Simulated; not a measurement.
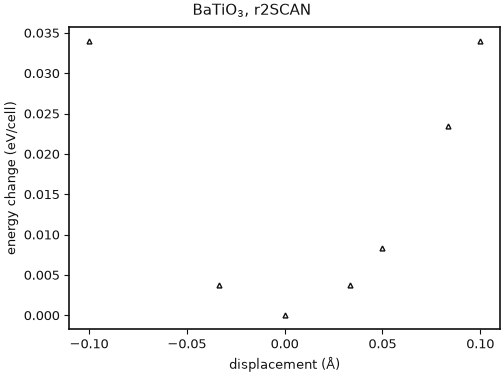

The plot gives the computed energy change against displacement for BaTiO₃, space group Pm-3m (No. 221).

Starting cell:
```
CELL_PARAMETERS angstrom
3.99404 0.00000 0.00000
0.00000 3.99404 0.00000
0.00000 0.00000 3.99404
ATOMIC_POSITIONS crystal
Ba 0.50000 0.50000 0.50000
Ti 0.00000 0.00000 0.00000
O 0.50000 0.00000 0.00000
O 0.00000 0.50000 0.00000
O 0.00000 0.00000 0.50000
```

Computed with an electronic-structure code: one atom of a crystal moved along a line, all else fixed, by plane-wave density functional theory with PAW datasets, free energies less that of the undisturbed cell; scalar-relativistic. Level: r2SCAN, no spin polarisation.

wave cutoff 500 eV; k mesh 8×8×8; occupations Gaussian; smearing width 0.05 eV; k shift (0, 0, 0) (mesh steps); start relaxed; moved atom 1; direction (0, −0.7071, −0.7071) (Cartesian unit vector).

The points at displacement −0.0667, 0.0333 and 0.1 follow from computed ones by symmetry.

The points at displacement −0.0667 Å, 0.0167 Å and 0.0667 Å are left out of the plot. What values does the calculation give there?

| displacement (Å) | energy change (eV/cell) |
| --- | --- |
| −0.0667 | 0.0150 |
| 0.0167 | 0.0009 |
| 0.0667 | 0.0150 |

Time and hardware: 7 of the runs behind this (r2SCAN single point; inputs of 5 atoms) needed 10 to 64 s of wall time each (median 45 s), on one thread of AMD EPYC (Zen 3). Launch command: `dft run input.yaml --threads 1 --pin off --max-ram 2560MiB --backend cpu --events-out ev --progress --plain --runs-dir out`. The hosts were shared, so the times are rough. The program was a development build.
